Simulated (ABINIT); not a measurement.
## Run report: SiO2, geometry relaxation (part 4 of 4)

Continued. System: SiO2 (P4₃2₁2, 12 atoms in the cell). Method: Kohn-Sham DFT of a periodic cell, LDA, JTH PAW LDA v2.0, no spin polarisation (ABINIT 10.8.3); cutoff 625.86 eV, 3×3×2 k-mesh, fermi-dirac of 0.05 eV. The structure derives from a Materials Project entry.

Geometry of the input (Å; fractional positions):
```
4.9756  0.0000  0.0000
0.0000  4.9756  0.0000
0.0000  0.0000  6.9009
Si 0.8032  0.8032  0.5000
Si 0.6968  0.3032  0.2500
Si 0.3032  0.6968  0.7500
Si 0.1968  0.1968  0.0000
O  0.7618  0.1104  0.4320
O  0.8896  0.2382  0.0680
O  0.1104  0.7618  0.5680
O  0.2618  0.3896  0.8180
O  0.2382  0.8896  0.9320
O  0.7382  0.6104  0.3180
O  0.3896  0.2618  0.1820
O  0.6104  0.7382  0.6820
```

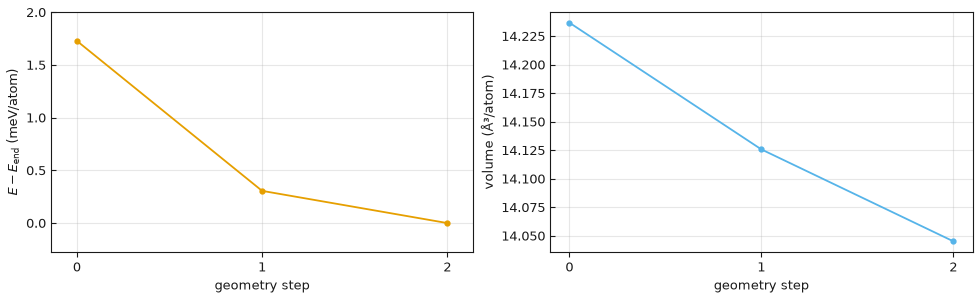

*Progress of the relaxation, step by step (steps are counted from 0).*

No atom moves by more than 0.005 Å relative to the cell. The energy falls by 1.7 meV per atom in 2 geometry steps. Largest force component: 0.15 eV/Å at the start, 0.01 eV/Å at the end.

Key numbers

- outcome: converged
- space group (tolerance 0.01 Å): P4₃2₁2 (96)
- electrons treated: 64
- free energy: −3970.1252 eV
- Fermi energy: 4.064 eV
- gap on the k-point mesh: 5.55 eV
- pressure: 0.04 GPa
- final volume: 168.54 Å³
- largest force (length of the vector) at the end: 0.012 eV/Å
- final cell: a = 4.953 Å, b = 4.953 Å, c = 6.871 Å, α = 90.00°, β = 90.00°, γ = 90.00°
- hardware: 1 thread of Intel Xeon @ 2.50GHz (Skylake/Cascade Lake), 32 GiB of memory available, shared host
- wall time: 6.2 min
- peak memory: 0.18 GiB
